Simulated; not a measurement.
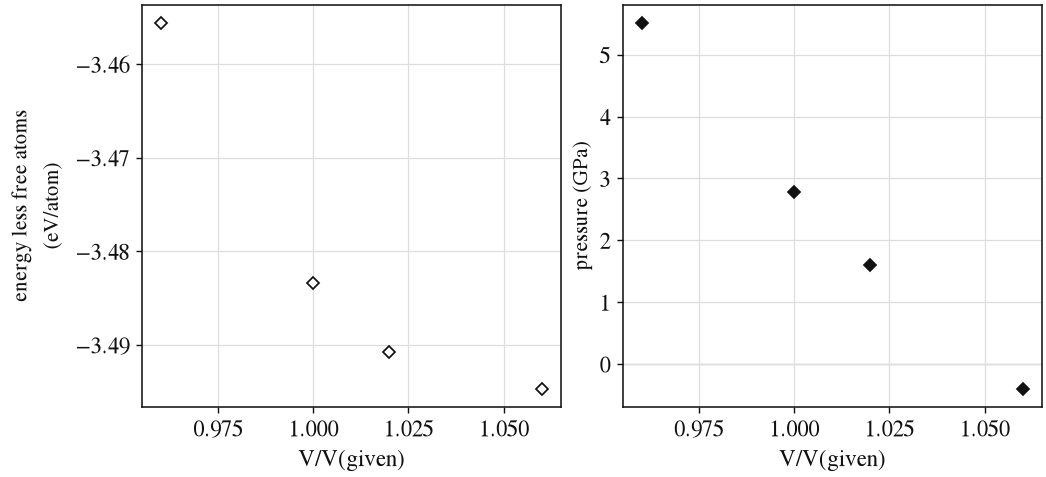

The picture above shows the energy less free atoms and pressure against V/V(given) for Se, space group P3_121 (No. 152).

The given structure:
```
CELL_PARAMETERS angstrom
4.36620 0.00000 0.00000
-2.18310 3.78124 0.00000
0.00000 0.00000 4.95360
ATOMIC_POSITIONS crystal
Se 0.22540 0.00000 0.33333
Se 0.00000 0.22540 0.66667
Se 0.77460 0.77460 0.00000
```

Method: periodic Kohn-Sham DFT of a crystal at fixed atoms, scaled to the stated factor times the given cell; pressure positive in compression, energy less spherical unpolarised free atoms. Level: PBE.

- method: all-electron LAPW
- relativity: scalar
- k mesh: 6×6×5
- occupations: Fermi–Dirac
- smearing width: 0.03 eV
- basis error target: 1 (meV/atom)
- nucleus: Gaussian

V(given) is 27.26 Å³/atom.

The point at V/V(given) 0.99 is left out of the plot. What does the calculation give there?

```csv
V/V(given),energy less free atoms (eV/atom),pressure (GPa)
0.99,-3.4782,3.405
```

Limits of the calculation: the atomic fractions, and in a volume scan the shape, are frozen while scaling, which makes layered, chain and framework solids too stiff.

Run times: 5 timed runs behind this (inputs of 3 atoms) took 51 to 87 s of wall time each (median 54 s), on one thread of Arm Neoverse V1 or Arm Neoverse V2. Launch command: `dft run input.yaml --threads 1 --pin off --max-ram 4096MiB --backend cpu --events-out ev --progress --plain --runs-dir out`. The hosts were shared, and the program was a development build.
